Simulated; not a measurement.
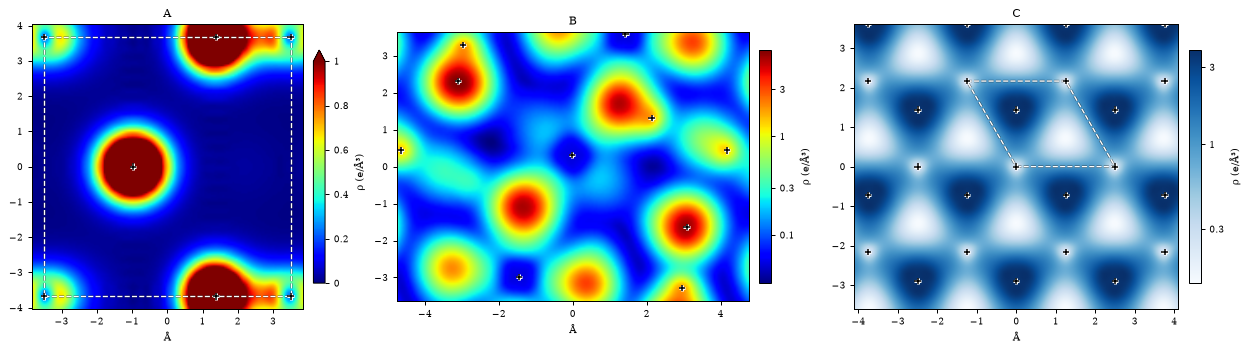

The valence electron density of 3 systems, each on a plane through atoms (crosses mark nuclei in the plane).

The calculation used DFT, PBE, plane-wave PAW, default files, scalar-relativistic.

System 1: AlH3O3, the (111) plane of the conventional cell. Space group P2₁2₁2₁; computed pressure about 4 GPa in this cell.

```yaml
crystal:
  lattice:
    - [5.04656, 0.00000, 0.00000]
    - [0.00000, 5.12253, 0.00000]
    - [0.00000, 0.00000, 7.23133]
  atoms:
    - { symbol: Al, position: [0.75182, 0.49970, 0.00036] }
    - { symbol: Al, position: [0.25182, 0.00030, 0.99964] }
    - { symbol: Al, position: [0.24818, 0.99970, 0.49964] }
    - { symbol: Al, position: [0.74818, 0.50030, 0.50036] }
    - { symbol: H, position: [0.46489, 0.79749, 0.25332] }
    - { symbol: H, position: [0.96489, 0.70251, 0.74668] }
    - { symbol: H, position: [0.53511, 0.29749, 0.24668] }
    - { symbol: H, position: [0.03511, 0.20251, 0.75332] }
    - { symbol: H, position: [0.28599, 0.54175, 0.52026] }
    - { symbol: H, position: [0.78599, 0.95825, 0.47974] }
    - { symbol: H, position: [0.71401, 0.04175, 0.97974] }
    - { symbol: H, position: [0.21401, 0.45825, 0.02026] }
    - { symbol: H, position: [0.91958, 0.83101, 0.20141] }
    - { symbol: H, position: [0.41958, 0.66899, 0.79859] }
    - { symbol: H, position: [0.08042, 0.33101, 0.29859] }
    - { symbol: H, position: [0.58042, 0.16899, 0.70141] }
    - { symbol: O, position: [0.36741, 0.96307, 0.25007] }
    - { symbol: O, position: [0.86741, 0.53693, 0.74993] }
    - { symbol: O, position: [0.63259, 0.46307, 0.24993] }
    - { symbol: O, position: [0.13259, 0.03693, 0.75007] }
    - { symbol: O, position: [0.91541, 0.82172, 0.44095] }
    - { symbol: O, position: [0.41541, 0.67828, 0.55905] }
    - { symbol: O, position: [0.08459, 0.32172, 0.05905] }
    - { symbol: O, position: [0.58459, 0.17828, 0.94095] }
    - { symbol: O, position: [0.92642, 0.81928, 0.06407] }
    - { symbol: O, position: [0.42642, 0.68072, 0.93593] }
    - { symbol: O, position: [0.07358, 0.31928, 0.43593] }
    - { symbol: O, position: [0.57358, 0.18072, 0.56407] }
```

System 2: BN, the (001) plane of the conventional cell. Space group P6₃/mmc; a cell that goes back to a database of computed crystals (as listed there, or changed since), not necessarily the ambient phase; computed pressure about 3 GPa in this cell.

```yaml
crystal:
  lattice:
    - [2.50164, 0.00000, 0.00000]
    - [-1.25082, 2.16648, 0.00000]
    - [0.00000, 0.00000, 7.36932]
  atoms:
    - { symbol: B, position: [0.66667, 0.33333, 0.75000] }
    - { symbol: B, position: [0.33333, 0.66667, 0.25000] }
    - { symbol: N, position: [0.00000, 0.00000, 0.75000] }
    - { symbol: N, position: [0.00000, 0.00000, 0.25000] }
```

System 3: BI3, the (010) plane of the conventional cell. Space group P6₃/m.

```
B I
1.0
     6.99090    0.00000    0.00000
    -3.49545    6.05430    0.00000
     0.00000    0.00000    7.36420
B I
2 6
Direct
  0.33333 0.66667 0.25000
  0.66667 0.33333 0.75000
  0.03930 0.35700 0.25000
  0.68230 0.03930 0.75000
  0.64300 0.68230 0.25000
  0.96070 0.64300 0.75000
  0.31770 0.96070 0.25000
  0.35700 0.31770 0.75000
```

Match each panel to its system.

Answer. Panel A is system 3, BI3: the plane holds B and I. B–I (2.11 Å): ρ at the midpoint is about 0.88 e/Å³. Panel B is system 1, AlH3O3: the plane holds Al, H and O. O–H (1.00 Å): ρ is about 3.6 e/Å³ halfway. Panel C is system 2, BN: the plane holds B and N. B–N (1.44 Å): the density is about 1.8 e/Å³ at the midpoint.

Run times: 3 timed runs behind this (inputs of 4 to 28 atoms) needed 1.5 to 34 s of wall time each, on 1 to 4 threads of Arm Neoverse V2 or Intel Xeon Platinum 8375C (Ice Lake). Launch command of the longest: `dft run input.yaml --threads 1 --pin off --max-ram 3072MiB --backend cpu --events-out ev --progress --plain --runs-dir out`. The hosts were shared, and the program was a development build.
